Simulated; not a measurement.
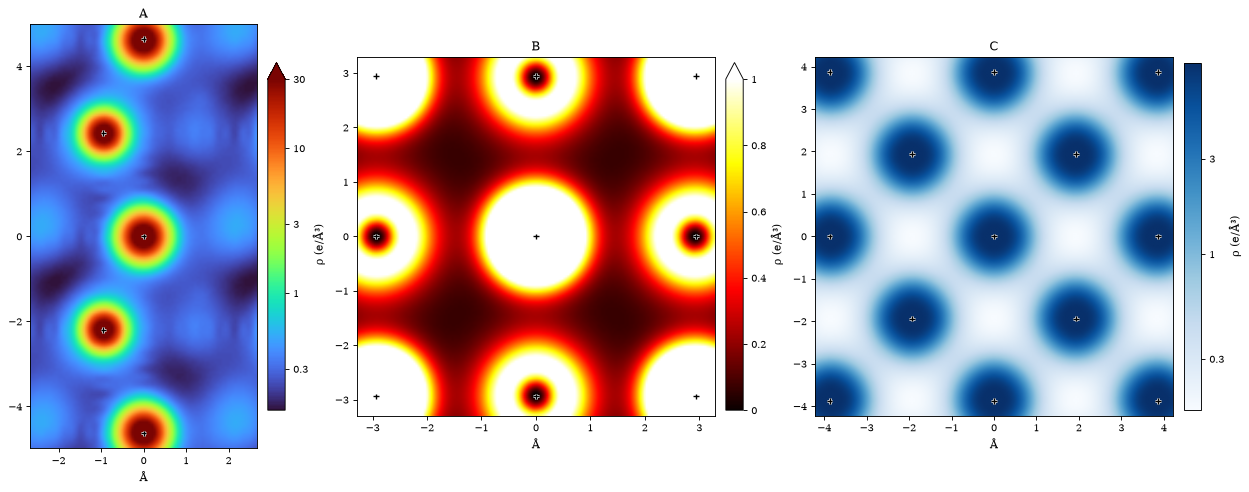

The valence pseudo-density of 3 systems, each on a plane through atoms (crosses mark nuclei in the plane).

These are results of DFT PBE, scalar-relativistic, plane waves, PAW, not measurements.

System 1: LaS, the (010) plane of the conventional cell. Space group Fm-3m; computed without spin polarisation.

```
La S
1.0
     4.16000    2.40178   -3.39663
     0.00000    4.80355    3.39663
     4.16000   -2.40178    3.39663
La S
4 4
Direct
  0.00000 0.00000 0.00000
  0.00000 0.50000 0.50000
  0.50000 0.00000 0.50000
  0.50000 0.50000 0.00000
  0.00000 0.00000 0.50000
  0.00000 0.50000 0.00000
  0.50000 0.00000 0.00000
  0.50000 0.50000 0.50000
```

System 2: Ir, the (100) plane of the conventional cell. Space group Fm-3m; computed without spin polarisation.

System 3: CoGe, the (100) plane of the conventional cell. Space group P2₁3; a generated structure, not necessarily the stable one; computed without spin polarisation.

```
Co Ge
1.0
     4.63521    0.00000    0.00000
     0.00000    4.63521    0.00000
     0.00000    0.00000    4.63521
Co Ge
4 4
Cartesian
  2.9470 0.6294 1.6882
  0.6294 1.6882 2.9470
  1.6882 2.9470 0.6294
  4.0058 4.0058 4.0058
  1.5733 3.8909 3.0619
  3.8909 3.0619 1.5733
  3.0619 1.5733 3.8909
  0.7443 0.7443 0.7443
```

### Which map belongs to which system?

Panel A is system 3, CoGe: the plane holds Co and Ge. Co–Ge (2.40 Å): ρ at the midpoint is about 0.44 e/Å³. Panel B is system 1, LaS: the plane holds La and S. La–S (2.94 Å): ρ is about 0.23 e/Å³ halfway. Panel C is system 2, Ir: the plane holds Ir. Ir–Ir (2.74 Å): ρ at the midpoint is about 0.43 e/Å³.

Wall times: PBE single point (2 atoms), 11 s on one thread; PBE cell relaxation (2 runs), 10 s to 3.8 min each on 1 to 2 threads. They ran on AMD EPYC (Zen 3) or Arm Neoverse V1. Launch command of the longest: `dft run input.yaml --threads 2 --pin off --max-ram 5120MiB --backend cpu --events-out ev --progress --plain --runs-dir out`. This isn't a like-for-like benchmark. The hosts were shared, and the program was a development build.
